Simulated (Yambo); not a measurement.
System: zincblende InP, space group F-43m (No. 216), 2 atoms in the primitive cell; cubic a = 5.861 Å. Starting point: PBE, PseudoDojo 0.4 SR PBE stringent, no spin polarisation, no spin-orbit coupling, 4×4×4 k mesh, 1116 eV cutoff, fixed occupations (Yambo). Many-body step: HF with cutoff of exchange and Vxc 82 Ry.

In PBE the smallest gap over these k points is 0.71 eV, with direct gaps of 0.71 eV at Γ, 2.47 eV at L and 4.08 eV at X.

Q: What does HF give?

A: Over the k points that were corrected, the smallest gap goes from 0.71 eV in PBE (direct at Γ) to 6.46 eV in HF (direct at Γ), a change of +5.75 eV (+809 %). Counted from the valence top, the lowest empty level moves by +5.75 eV at Γ, +5.76 eV at L and +5.38 eV at X; over the 8 points that were corrected the shifts run from +5.38 to +6.13 eV: a spread of 0.75 eV on a mean of 5.79 eV, so one scissor shift doesn't describe this level. The top filled level also moves against the valence top, by −0.93 eV at W. Down to 5.7 eV under the top, the filled levels drop by about 0.37 eV more for each eV of depth, so the valence band is stretched by about 37 %.

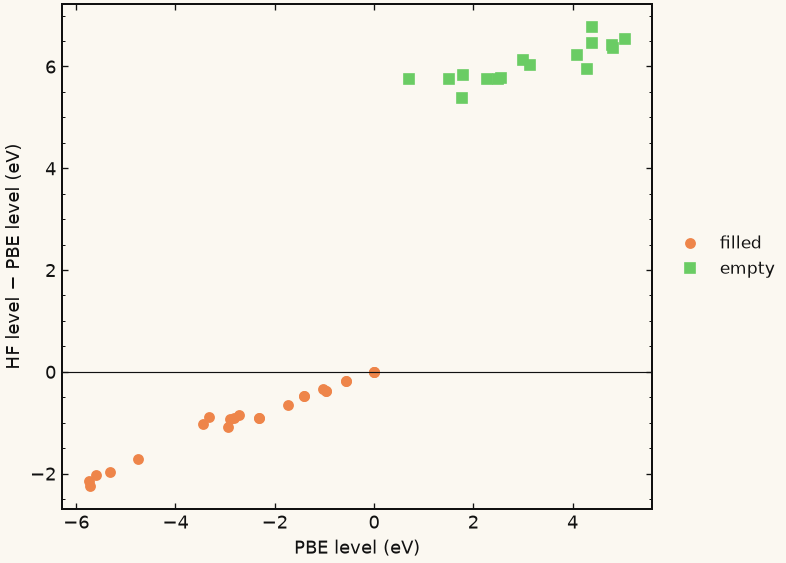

Change of each level from PBE to HF against its PBE energy, both sets counted from their own valence top.

| k point | PBE direct gap (eV) | HF direct gap (eV) |
| --- | --- | --- |
| Γ | 0.71 | 6.46 |
| L | 2.47 | 8.61 |
| X | 4.08 | 10.38 |

Hartree-Fock has no screening and overstates gaps by far. The k mesh is coarse (spacing up to 0.46 Å⁻¹), so the values aren't converged. Spin-orbit coupling is left out, which matters for In.

Timing: the Yambo run behind this (2 atoms in its input) needed 10 s of wall time on one thread of Arm Neoverse V2. The host was shared with other jobs, which can slow a run. The ground-state run before it isn't counted.
